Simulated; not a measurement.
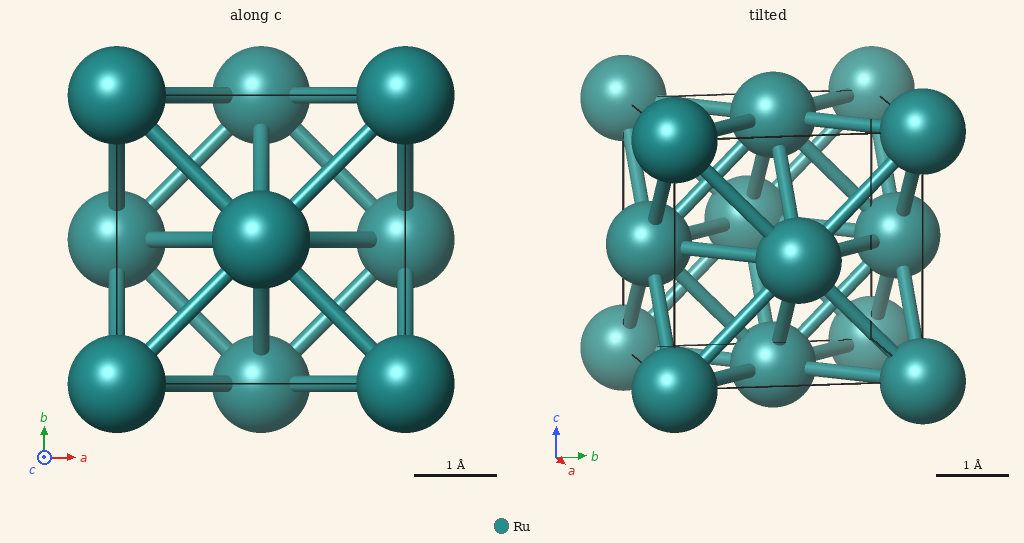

The figure gives a ball-and-stick picture of the atoms, viewed along the c axis and slightly off an axis. The conventional unit cell is outlined; an atom on or near a face, edge or corner is repeated at each equivalent position.

Ru, space group Fm-3m (No. 225), a = 3.52 Å, b = 3.52 Å, c = 3.52 Å, α = 90.00°, β = 90.00°, γ = 90.00°.

Method used: DFT r2SCAN, scalar-relativistic, plane waves, PAW. It ran with a kinetic-energy cutoff of 500 eV, k-points about 0.14 Å⁻¹ apart, Gaussian smearing of 0.15 eV, no spin polarisation.

**Does it come out as a metal, or with a gap?**

No gap: in this calculation bands cross the Fermi level.

**What is the pressure at this volume?**

The computed pressure is 117.9 GPa (compressed: it would expand).

Origin of the cell: a structure as deposited in the Crystallography Open Database. The cell was then strained or its atoms displaced on purpose. A calculation with the program used it as input.

At this level of theory the cell isn't at rest (compressed, at 118 GPa), so its distances can differ from those at equilibrium, the more so the softer the solid.

The r2SCAN single point behind this took 4.8 s of wall time on one thread (processor not recorded). Launch command: `dft run input.yaml --threads 1 --pin off --max-ram 1228MiB --backend cpu --events-out ev --progress --plain --runs-dir out`. The program was a development build.
